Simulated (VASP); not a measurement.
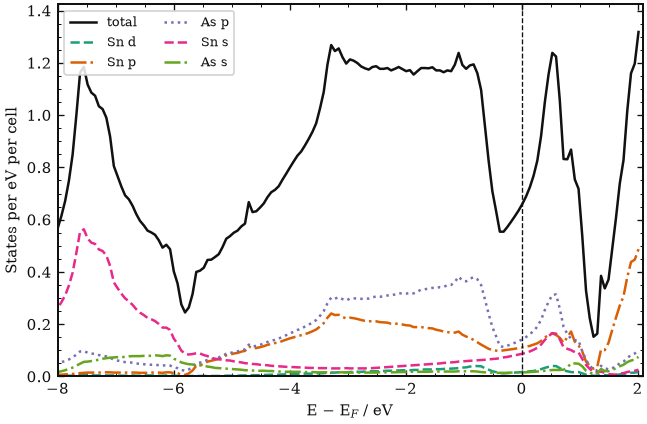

Write a caption that states what the plot shows.

Density of states of rocksalt SnAs, space group Fm-3m, 2 atoms in the primitive cell (cubic a = 5.715 Å). Method: PBEsol, VASP PAW PBE potentials, release 64 (Sn_d, As), no spin polarisation, no spin-orbit coupling, 12×12×12 k mesh in the self-consistent step, 520 eV cutoff, Gaussian smearing of 0.1 eV (VASP). Energies are counted from the Fermi level. The partial curves are projected inside the PAW spheres; the rest of the total lies in parts that aren't drawn and between the spheres.

It is a metal. The density of states at the Fermi level is about 0.66 per eV and cell (mean within 0.25 eV), or 0.33 per atom. By projected weight, the states within 0.3 eV of the Fermi level are As p (38 %), Sn p (29 %) and Sn s (23 %).

The density of states was taken on a 18×18×18 mesh with the tetrahedron method. The PAW data sets were made with another functional. Spin-orbit coupling is left out, which matters for Sn and As. The cell was derived from a database entry in an earlier step, so it needn't be the measured one.

Timing: the VASP run behind this (2 atoms in its input) needed 99 s of wall time on one MPI rank of Intel Xeon Platinum 8259CL (Skylake/Cascade Lake). Command: `mpirun -np 1 vasp_std > vasp.out`. The host was shared with other jobs.
